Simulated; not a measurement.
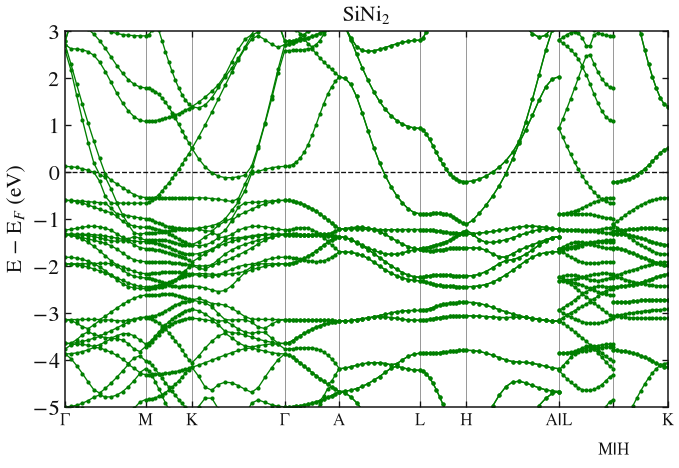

Describe the figure.

Band structure of SiNi$_{2}$, space group P6_3/mmc (No. 194), 6 atoms in the cell. Computed with an electronic-structure code: DFT PBE, scalar-relativistic, plane waves, PAW, no spin polarisation, 12×12×8 k mesh, Gaussian smearing of 0.1 eV. Energies are counted from the Fermi level.

A metal: 4 bands cross the Fermi level along this path. At L the nearest levels lie 0.89 eV below and 0.93 eV above the Fermi level.

The run has no spin polarisation, so a magnetic state may lie lower.

The PBE single point behind this (6 atoms in its input) took 60 s (wall time) on one thread of AMD EPYC 9R45 (Zen 5), with a peak memory of 0.65 GiB. The host was shared, so the time is rough. The program was a development build.
